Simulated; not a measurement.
Single-point calculation of TiNi (part 3 of 3)

The same run, continued: TiNi (Pm-3m, 4 atoms in the cell); DFT, r2SCAN, PAW with the program's default frozen-core files, scalar-relativistic, spin-polarised; cutoff 500 eV, 7×10×7 k-mesh, Fermi–Dirac smearing of 0.05 eV, collinear spins. The structure derives from a Materials Project entry. It belongs to a series of runs on one base structure; here: parallel moments, PAW files.

Geometry of the input (Å; fractional positions):
```
0.0000  2.9881  2.9881
2.9881  0.0000  0.0000
0.0000  2.9881  -2.9881
Ti 0.5000  0.5000  -0.0000
Ti -0.0000  0.5000  0.5000
Ni 0.0000  0.0000  0.0000
Ni 0.5000  0.0000  0.5000
```

Log, continued:
```
SCF iter  44: F=-16700.694261 eV  HF=-16700.694261 eV  |F-HF|=8.95e-10  |Δ(HF+E_count)|=   6.66e-8  Δρ=1.80e-6 (↑1.80e-6 ↓1.30e-6)  dr2=4.12e-10  dr2_τ=3.75e-11  dr2_m=1.02e-9  M=0.000 μB ∫|m|=0.000 μB  ethr=4.59e-11  ⟨swp⟩=2.0  Hψ=16266  notcnv=0
SCF iter  45: F=-16700.694261 eV  HF=-16700.694261 eV  |F-HF|=1.09e-11  |Δ(HF+E_count)|=   3.33e-9  Δρ=2.88e-7 (↑1.70e-7 ↓2.88e-7)  dr2=3.52e-11  dr2_τ=8.17e-13  dr2_m=1.41e-11  M=0.000 μB ∫|m|=0.000 μB  ethr=1.00e-12  ⟨swp⟩=1.4  Hψ=13170  notcnv=0
SCF iter  46: F=-16700.694261 eV  HF=-16700.694261 eV  |F-HF|=7.28e-12  |Δ(HF+E_count)|=    0.00e0  Δρ=2.88e-7 (↑1.70e-7 ↓2.88e-7)  dr2=3.52e-11  dr2_τ=8.17e-13  dr2_m=1.41e-11  M=0.000 μB ∫|m|=0.000 μB  ethr=1.00e-12  ⟨swp⟩=1.4  Hψ=13169  notcnv=0
WARN: the starting moments were not kept: the SCF closed with an absolute magnetisation of 3.0e-5 μB, where they sum to 5 μB in size (4 sites). That is at most 0.1 of that sum. Measured as dr2_m measures the in/out step, that magnetisation stands 2.1e-10 eV from none, at or under the dr2_threshold of 1.0e-7 eV: it is no larger than a step whose dr2_m would equal this threshold. The system may hold no moment; this SCF shows only that its start led to no more than that. To try another start: raise the starting moments (crystal.atoms[].spin, magnetization.per_species, magnetization.initial_magnetization, or on a non-collinear deck that types none of these the spinor_matrix: blocks that start its atoms; where the total moment is fixed, keep their sum and leave initial_magnetization as it is; typed ones take the place of any that the run laid by itself, positive ones on a crystal's lanthanoids without a Hubbard term where scf.initial_density.shell_occupations: [] is typed) or, if the notice of its spin-set hold's release reads "site moments contracting" or "site moments show no strong build", lengthen the hold (scf.mixing.spin_hold: { on: { confirm: 4 } }). Each may lead to a state that holds a moment. A second SCF, from the converged charge density, with the starting moments and any scf.initial_density.shell_occupations laid on it anew, would have followed, and was not run: the deck does not ask for one (magnetization.retry_lost_moments is false, the default). To let it run, set magnetization.retry_lost_moments: true and run the deck again, where that key's refused combinations let it; where memory then withholds it, that run's warning says so.
SCF 1 converged in 46 iterations: F = -16700.694261 eV  dr2 = 3.52e-11
  greatest PAW one-centre occupation: 1.001 electrons in one spin orbital (limit 2), on the Ni atom at site 3 (counted from 0), in its partial waves of l = 1
```

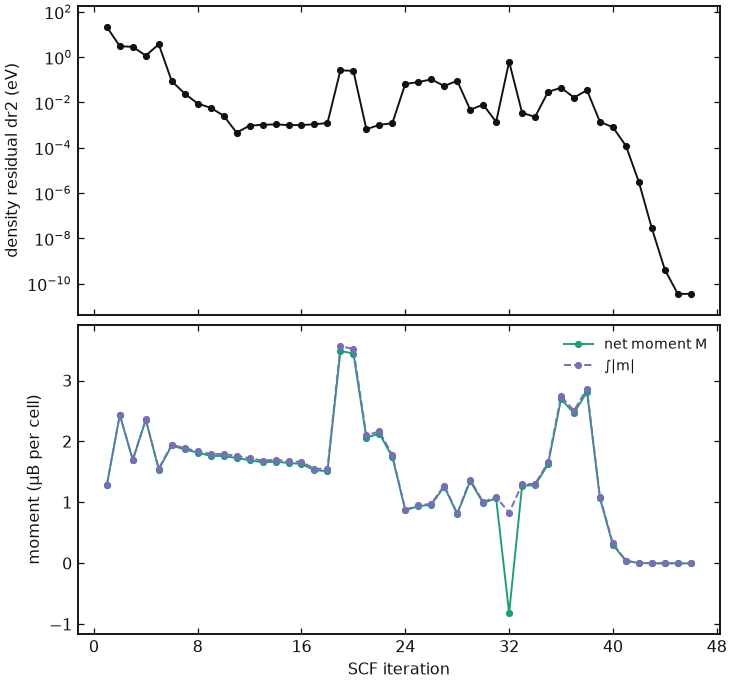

Fig. 1: Convergence of the self-consistent field: density residual dr2 and magnetic moment against the SCF iteration. The residual falls unevenly and jumps up by a factor of two or more 7 times on the way down. The net moment goes from 1.3 to 0.0 μB per cell, with excursions between −0.8 and 3.5 on the way, and ∫|m| falls to zero.

```
SCF converged after 46 iterations
Magnetization: 0.0000 μB (30.0000 up, 30.0000 down)
Absolute magnetization: 0.0000 μB (∫|ρ↑−ρ↓|, with the PAW one-centre terms)
Spin contamination: 0.0000 ħ² per cell (⟨S²⟩ above its minimum at these occupations)
Per-site moments (μB) at R_I (Å): [(7.31399691232029e-6, 1.0674432354167402), (7.31399691232029e-6, 1.0674432354167402), (4.529748426994859e-6, 1.0674432354167402), (4.529748426994859e-6, 1.0674432354167402)]
Free energy (F): -16700.694261 eV
Harris-Foulkes:  -16700.694261 eV  (|F-HF|=7.28e-12)
Internal energy: -16700.655528 eV  (E = F + TS)
E sigma→0 (E₀):  -16700.674895 eV
Entropy (-TS):   -0.038733 eV (-9.683 meV/atom)
Fermi energy:    16.429142 eV
--- Per-component energies (eV) ---
  E_band       = -967.516398
  E_kinetic    = 1112.385011
  E_local      = -9151.041579  (includes V_loc(G=0)·N_el)
  E_nonlocal   = 1288.967237
  E_hartree    = 3862.862908
  E_xc         = -345.397273
  E_vxc        = -503.339060  (∫ρ·V_xc dr)
  E_paw        = -5398.827650  (= ΣΔE_a)
  E_vpaw       = -1476.581915  (= ΣTr[D̂ρ^β])
  E_aug_tail   = 0.000630  (compensation charges beyond the density's cutoff)
  E_vtau       = 36.368093  (kinetic-family band-sum trace: ∫τ·v_τ [+ j·A + Jᵃ·Aᵃ] dr)
  E_ewald      = -8068.497762
  E_core_change = -1.107051  (= ΣΔE_core)
  E_smearing   = -0.038733  (= −TS)
  E_closure    = -0.000000  (closes the sum)
  Σ components = -16700.694261   (vs F -16700.694261, Δ=0.00e0)
--- Forces (eV/Å), atoms counted from 1 ---
  atom   1  Ti     0.00000000     0.00000000     0.00000000
  atom   2  Ti     0.00000000    -0.00000000     0.00000000
  atom   3  Ni     0.00000000    -0.00000000    -0.00000000
  atom   4  Ni     0.00000000     0.00000000    -0.00000000
  max |Σ_I F_I| component: 3.79e-29 eV/Å
--- Stress (GPa, compression-positive) ---
       -0.399014      -0.000000       0.000000
       -0.000000       0.322136      -0.000000
        0.000000      -0.000000       0.322136
  P = ⅓ Tr σ = 0.0818 GPa (0.818 kbar)
--- Band table (eV; the first three rows and the last of 120) ---
  k-point 0 ↑: bands = ["-90.7655", "-90.7638", "-49.6805", "-49.6805", "-49.6780", "-49.6755", "-49.6665", "-49.6665", "-43.2058", "-43.1440", "-18.4982", "-18.4982", "-18.2415", "-18.2415", "-18.2393", "-18.1871", "8.0866", "11.6574", "12.3468", "12.3547", "12.3592", "13.5548", "13.5548", "14.3571", "14.3571", "14.3652", "15.1185", "15.6785", "16.7230", "16.7230", "16.9639", "16.9645", "17.4483", "18.8119", "18.8119", "19.1327", "19.1327", "19.1329", "19.6727"]
  k-point 1 ↑: bands = ["-90.7654", "-90.7638", "-49.6800", "-49.6798", "-49.6779", "-49.6756", "-49.6673", "-49.6672", "-43.2024", "-43.1467", "-18.4882", "-18.4857", "-18.2570", "-18.2544", "-18.2370", "-18.1900", "8.2953", "11.6964", "12.3939", "12.4370", "12.4440", "13.5955", "13.6538", "14.3192", "14.3473", "14.4036", "14.8304", "15.3185", "16.4789", "16.8428", "16.9113", "16.9683", "17.4857", "18.6633", "18.8200", "18.8500", "18.8625", "19.1071", "19.9209"]
  k-point 2 ↑: bands = ["-90.7652", "-90.7641", "-49.6783", "-49.6778", "-49.6775", "-49.6760", "-49.6696", "-49.6691", "-43.1931", "-43.1546", "-18.4588", "-18.4506", "-18.2990", "-18.2905", "-18.2304", "-18.1978", "8.8968", "11.5516", "12.5804", "12.6429", "12.6942", "13.7095", "13.9211", "14.2115", "14.2425", "14.2808", "14.4925", "14.5286", "16.3773", "16.8004", "16.9805", "16.9816", "17.3166", "18.1328", "18.3094", "18.3186", "18.8463", "19.0419", "20.6212"]
  k-point 59 ↓: bands = ["-90.7638", "-90.7637", "-49.6922", "-49.6920", "-49.6804", "-49.6797", "-49.6646", "-49.6640", "-43.1453", "-43.1425", "-18.4985", "-18.4967", "-18.4945", "-18.4846", "-18.2033", "-18.1907", "11.6921", "11.7433", "12.3610", "12.4010", "13.5431", "13.5506", "13.5858", "13.6011", "14.9407", "15.1138", "15.5795", "15.6819", "16.3770", "16.4431", "16.4498", "16.9339", "17.4627", "17.5114", "18.7426", "18.8093", "19.1600", "19.1636", "19.6791"]
--- Löwdin populations: 4 sites ---
  site symbol       q [e]    m [muB]
     0     Ti     11.8048     0.0000
     1     Ti     11.8048     0.0000
     2     Ni     17.7988     0.0000
     3     Ni     17.7988     0.0000
  spilling = 0.013212 (of n_electrons = 60.000000)
```

File populations.tsv:
```
# site	symbol	l	j	q_up	q_dn
# orbitals = lowdin
# n_electrons = 60.000000
# spilling = 0.013212
0	Ti	0_3S	-	0.967509	0.967509
0	Ti	0_4S	-	0.477430	0.477430
0	Ti	1_3P	-	2.996695	2.996695
0	Ti	2_3D	-	1.460775	1.460766
1	Ti	0_3S	-	0.967509	0.967509
1	Ti	0_4S	-	0.477430	0.477430
1	Ti	1_3P	-	2.996695	2.996695
1	Ti	2_3D	-	1.460775	1.460766
2	Ni	0_3S	-	0.995595	0.995595
2	Ni	0_4S	-	0.482098	0.482098
2	Ni	1_3P	-	2.997538	2.997538
2	Ni	2_3D	-	4.424186	4.424182
3	Ni	0_3S	-	0.995595	0.995595
3	Ni	0_4S	-	0.482098	0.482098
3	Ni	1_3P	-	2.997538	2.997538
3	Ni	2_3D	-	4.424186	4.424182
```

Results in brief:

```json
{"quantity": "outcome", "value": "converged"}
{"quantity": "space group (tolerance 0.01 Å)", "value": "Pm-3m (221)"}
{"quantity": "electrons treated", "value": "60"}
{"quantity": "free energy", "value": "−16700.6943 eV"}
{"quantity": "Fermi energy", "value": "16.429 eV"}
{"quantity": "net moment of the cell", "value": "0.00 μB"}
{"quantity": "integrated absolute moment", "value": "0.00 μB"}
{"quantity": "pressure", "value": "0.08 GPa"}
{"quantity": "largest force (length of the vector)", "value": "under 0.001 eV/Å"}
{"quantity": "wall time", "value": "3.4 min (CPU time 6.7 min)"}
{"quantity": "peak memory", "value": "1.1 GiB"}
```

Warnings of the run: starting moments were lost or changed.

Hardware used: 2 threads of Arm Neoverse V1. The host was shared, and the program was a development build.
